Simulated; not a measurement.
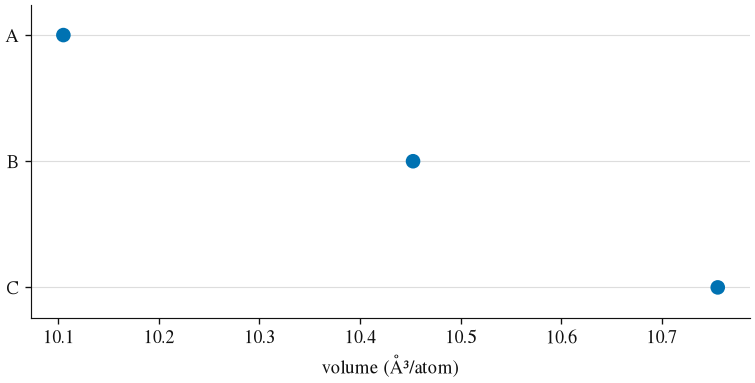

The picture above shows the volume by functional for Fe₂Si, space group P-3m1 (No. 164). The labels are replaced by letters. In alphabetical order the cases are: LDA; PBE; PBE+D3(BJ).

The cell holds 6 atoms.

Method: volume and cell lengths of one structure relaxed by several density functionals; plane waves with PAW datasets, Γ-centred k mesh. All runs: collinear spin. The state reached is ferromagnetic.

| setting | value |
| --- | --- |
| occupations | Gaussian |
| smearing width | 0.1 eV |

The space group named is that of the starting cell.

**Which letter stands for which functional?**

A: LDA (10.1 Å³/atom); B: PBE+D3(BJ) (10.5 Å³/atom); C: PBE (10.8 Å³/atom).

Timing: 3 of the runs behind this (inputs of 6 atoms) took 2 to 3.8 min of wall time each, on one thread of Intel Xeon 6975P-C (Granite Rapids). The hosts were shared with other jobs. The program was a development build.
